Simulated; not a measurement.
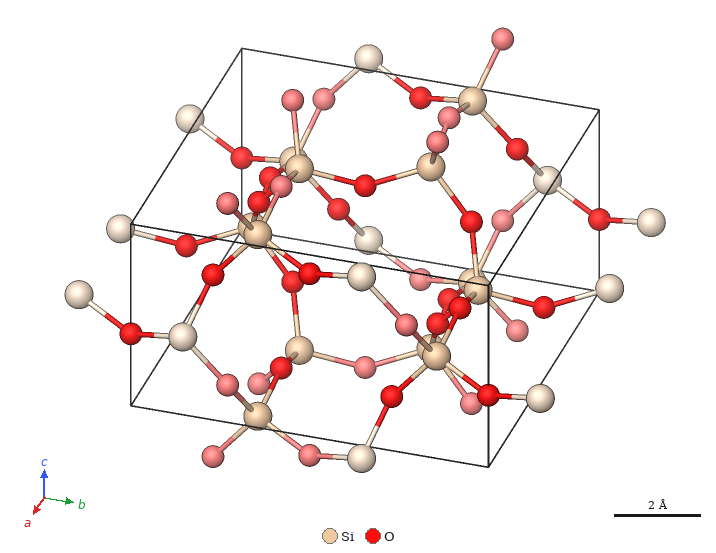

View from a general direction, drawn as a ball-and-stick model. The parallelepiped is the conventional unit cell. Bonded atoms from the next cells complete the picture, in fainter colours.

SiO$_{2}$, space group Ama2 (No. 40), a = 8.25 Å, b = 8.76 Å, c = 4.96 Å, α = 90.00°, β = 90.00°, γ = 90.00°.

Electronic-structure method: DFT LDA, scalar-relativistic, plane waves, PAW. Parameters: a 420 eV plane-wave basis, k-points about 0.24 Å⁻¹ apart, Gaussian smearing of 0.02 eV, no spin polarisation.

**Is the electronic structure metallic or gapped?**

An insulator at this level, with a gap of 5.63 eV.

**What is the pressure at this volume?**

The computed pressure is 0.0 GPa, close to zero.

Its origin is a structure listed in the Materials Project. Earlier steps of the study, as a rule a relaxation of our own, may have changed the cell and positions, so they can lie some per cent off the listed ones. It went into a calculation with the program.

A run of the calculation behind this (12 atoms in its input, 3 SCF iterations) took 22 s of wall time on 2 threads of Intel Xeon 6975P-C (Granite Rapids), with a peak memory of 0.56 GiB. The host was shared, so the time is rough. The program was a development build.
